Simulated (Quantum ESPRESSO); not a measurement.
## Energy of Ti$_{3}$Al along an even scaling of the cell

System: Ti$_{3}$Al (P-6m2, 4 atoms in the cell).
Method: Kohn-Sham DFT of a periodic cell, r2SCAN, SG15 PBE 1.2, no spin polarisation (Quantum ESPRESSO 7.5).

The 7 runs differ only in the geometry, by an even scaling of the cell at fixed fractional positions. The structure derives from a Materials Project entry.

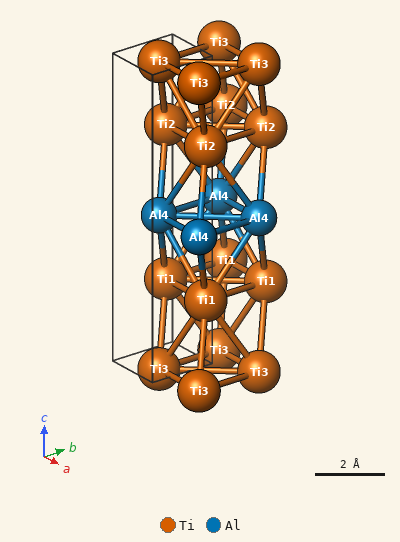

Figure 1. The structure of run 4 (ball-and-stick view of the cell of the calculation, repeated 2 × 2 × 1, seen slightly off an axis; atoms are numbered from 1 in the order of the input). An atom can appear more than once, as a periodic image.

## Input of run 4
```
&CONTROL
  calculation = 'scf'
  prefix = 'pwscf'
  outdir = './tmp'
  pseudo_dir = './pseudo'
  tprnfor = .true.
  tstress = .true.
  disk_io = 'nowf'
/
&SYSTEM
  ibrav = 0
  nat = 4
  ntyp = 2
  ecutwfc = 75
  nbnd = 33
  input_dft = 'r2scan'
  occupations = 'smearing'
  smearing = 'fd'
  degauss = 0.00367493
  nosym = .true.
  nr1 = 36
  nr2 = 36
  nr3 = 108
/
&ELECTRONS
  conv_thr = 1d-08
  electron_maxstep = 120
  mixing_beta = 0.5
/
ATOMIC_SPECIES
Ti    47.8670 Ti_ONCV_PBE-1.2.upf
Al    26.9815 Al_ONCV_PBE-1.2.upf
CELL_PARAMETERS angstrom
   2.9275422229    0.0000000000    0.0000000000
  -1.4637711114    2.5353259357    0.0000000000
   0.0000000000    0.0000000000    9.2263620000
ATOMIC_POSITIONS crystal
Ti     0.3333333333    0.6666666667    0.2494060000
Ti     0.3333333333    0.6666666667    0.7505940000
Ti     0.6666666667    0.3333333333    0.0000000000
Al     0.6666666667    0.3333333333    0.5000000000
K_POINTS automatic
6 6 2 0 0 0
```

Command:
```bash
OMP_NUM_THREADS=1 mpirun -n 2 pw.x -nk 2 -in pw.in > pw.out
```

Run 6 differs from it as follows:
```diff
-   2.9275422229    0.0000000000    0.0000000000
-  -1.4637711114    2.5353259357    0.0000000000
-   0.0000000000    0.0000000000    9.2263620000
+   2.9660669332    0.0000000000    0.0000000000
+  -1.4830334666    2.5686893135    0.0000000000
+   0.0000000000    0.0000000000    9.3477754233
```

## Results, with one run withheld

| run | volume per atom (Å³) | free energy per atom, from the lowest run given (meV) | pressure (GPa) |
| --- | --- | --- | --- |
| 1 | 16.093 | 23.05 | 7.83 |
| 2 | 16.435 | 9.47 | 4.84 |
| 3 | 16.778 | 1.97 | 2.13 |
| 4 | 17.120 | 0.00 | −0.34 |
| 5 | 17.463 | 3.08 | −2.59 |
| 6 | 17.805 | ? | ? |
| 7 | 18.147 | 22.62 | −6.51 |

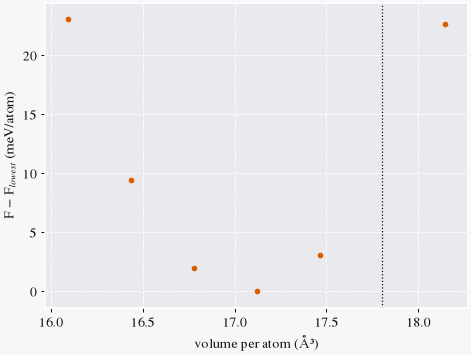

Figure 2. Free energy per atom of the runs given; the dotted line marks run 6.

What should run 6 give?

A cubic polynomial in V^(−2/3) (the Birch–Murnaghan form), fitted to the 6 runs given, misses them by at most 0.01 meV per atom. With x = V^(−2/3) − 0.15135 Å⁻², it reads F = 0.15199 + 696.38 x + 6.2645e+05 x² − 7.9542e+05 x³ (meV per atom). At run 6 it gives 10.76 meV per atom, and the run itself gives 10.76. The slope of the fit gives a pressure −dF/dV of −4.61 GPa there, and the run prints −4.64 GPa. The fit has its minimum at 17.077 Å³ per atom, where V d²F/dV² gives 119 GPa. Cell shape and fractional positions are held, so this is the stiffness under even scaling; the relaxed bulk modulus wasn't computed.

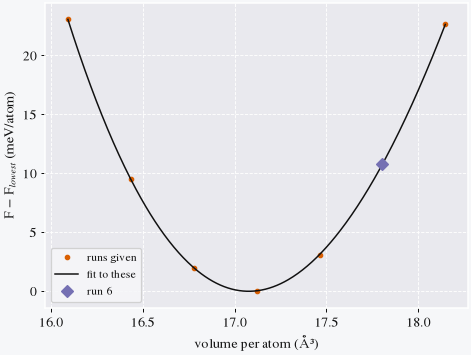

Figure 3. The fit and the withheld run.

## Some lines of the output (run 6)
```
[...]
     total energy              =    -484.73179544 Ry
     total energy              =    -484.73209918 Ry
     total energy              =    -484.73199375 Ry
     total energy              =    -484.73212721 Ry
     total energy              =    -484.73211939 Ry
     total energy              =    -484.73212525 Ry
     total energy              =    -484.73212717 Ry
     total energy              =    -484.73212754 Ry
     total energy              =    -484.73212756 Ry
     the Fermi energy is    12.1771 ev
!    total energy              =    -484.73212757 Ry
     The total energy is F=E-TS. E is the sum of the following terms:
     Computing stress (Cartesian axis) and pressure
          total   stress  (Ry/bohr**3)                   (kbar)     P=      -46.40
```

Notes: Further notes kept with the run: potentials made for another functional. Points of doubt noted for this run: coarse mesh; potentials made for another functional.

Run times: 7 timed runs behind this (r2SCAN single point; inputs of 4 atoms) took 5.7 to 6.9 min of wall time each (median 6.6 min), on 2 MPI ranks of AMD EPYC 7R43 (Zen 3). The hosts were shared, so the times are rough.
